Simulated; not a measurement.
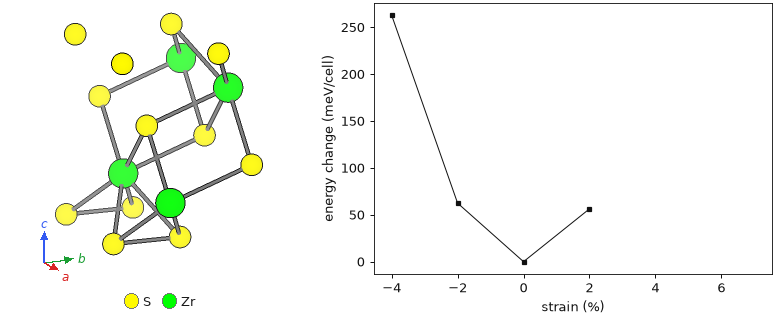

The picture above shows the energy change against strain for ZrS₃ (a slab or sheet, periodic in two directions). The slab (repeated in the plane, vacuum cut away) is drawn beside the plot.

The given structure:
```yaml
crystal:
  lattice:
    - [3.61040, 0.00000, 0.00000]
    - [0.00000, 5.10080, 0.00000]
    - [0.00000, 0.00000, 37.86290]
  atoms:
    - { symbol: S, position: [0.25000, 0.63265, 0.42206] }
    - { symbol: S, position: [0.25000, 0.22357, 0.42211] }
    - { symbol: Zr, position: [0.75000, 0.42833, 0.46352] }
    - { symbol: S, position: [0.75000, 0.92834, 0.48702] }
    - { symbol: S, position: [0.25000, 0.42841, 0.51298] }
    - { symbol: Zr, position: [0.25000, 0.92842, 0.53648] }
    - { symbol: S, position: [0.75000, 0.13318, 0.57789] }
    - { symbol: S, position: [0.75000, 0.72410, 0.57794] }
```

Method: a free-standing sheet under strain in its plane, atoms relaxed at each strain, energy counts from the given unstrained cell, the sheet is isolated along c, plane waves with PAW datasets, Γ-centred k mesh. Level: PBE with D3(BJ), no spin polarisation.

- wave cutoff: 420 eV
- k mesh: 8×6×1
- occupations: Gaussian
- smearing width: 0.02 eV
- boundary: isolated
- strain kind: biaxial

The points at strain 4 % and 7 % are left out of the plot. What values does the calculation give there?

```
strain (%)  energy change (meV/cell)
         4                       215
         7                       616
```

Keep in mind: a crossing between the sampled k points may be missed; xc potential rough in thin density.

Wall times with 8 atoms in the input: PBE+D3(BJ) relaxation (5 runs), 59 to 90 s each; PBE+D3(BJ) cell relaxation, 1.7 min. They ran on 2 threads of Intel Xeon 6975P-C (Granite Rapids). Launch command: `dft run input.yaml --threads 2 --pin off --max-ram 5120MiB --backend cpu --events-out ev --progress --plain --runs-dir out`. Each time covers all that its run computed. The hosts were shared, so the times are rough. The program was a development build.
